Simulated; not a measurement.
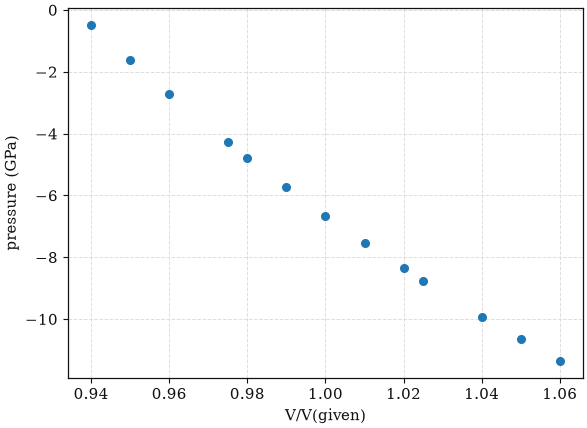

The figure shows the pressure against V/V(given) for Ti, space group Im-3m (No. 229).

Cell as given: a = 2.842 Å, b = 2.842 Å, c = 2.842 Å, α = 109.47°, β = 109.47°, γ = 109.47°; 1 atom.

Calculation: periodic Kohn-Sham DFT of a crystal at fixed atoms, scaled to the stated factor times the given cell; pressure positive in compression. Level: PBEsol.

method frozen-core PAW; relativity scalar; k mesh 14×14×14; occupations Fermi–Dirac; smearing width 0.05 eV; wave cutoff 420 eV; PAW set soft_2.

V(given) is 17.68 Å³/atom.

The numbers behind the figure:

```tsv
V/V(given)	pressure (GPa)
0.940	-0.5
0.950	-1.6
0.960	-2.7
0.975	-4.3
0.980	-4.8
0.990	-5.7
1.000	-6.7
1.010	-7.5
1.020	-8.4
1.025	-8.8
1.040	-9.9
1.050	-10.7
1.060	-11.4
```

Limits of the calculation: PAW files made with PBE; the volumes run don't bracket the minimum of the energy, so any equilibrium value is extrapolated.

Cost: 13 timed runs behind this took 2 to 6.5 s of wall time each (median 2 s), on one thread of Arm Neoverse V1. The hosts were shared with other jobs. The program was a development build.
